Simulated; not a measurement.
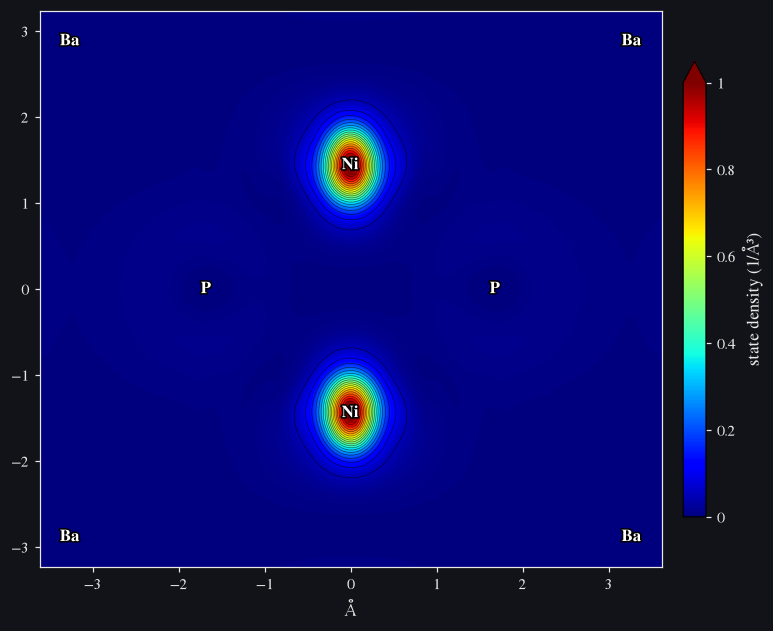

BaNi$_{2}$P$_{4}$. Density of the Kohn–Sham states from −1.2 to 0.0 eV about the Fermi level (the filled states just under the Fermi level), scaled to one electron a cell: a map on the (100) plane of the conventional cell.

Space group I4/mmm; computed without spin polarisation. The cell comes from a database of computed structures, not from a measurement.

The calculation used DFT PBE, scalar-relativistic, plane waves, PAW.

In a PAW calculation such maps are meaningful between the atoms, not at the nuclei.

### Which atoms and orbitals make up these states?

Löwdin projections on the PAW files' atomic orbitals give Ni 3d (60 %) and P 3p (30 %).
- In space (atomic cells sized by Bader volumes) the density divides as Ni about 60 %, P about 35 % and Ba little.
- Little of the density lies between the atoms' surroundings.

The run took 21 s on 2 threads of Intel(R) Xeon(R) Processor @ 2.50GHz (Skylake/Cascade Lake) (shared host), peak memory 0.58 GiB.
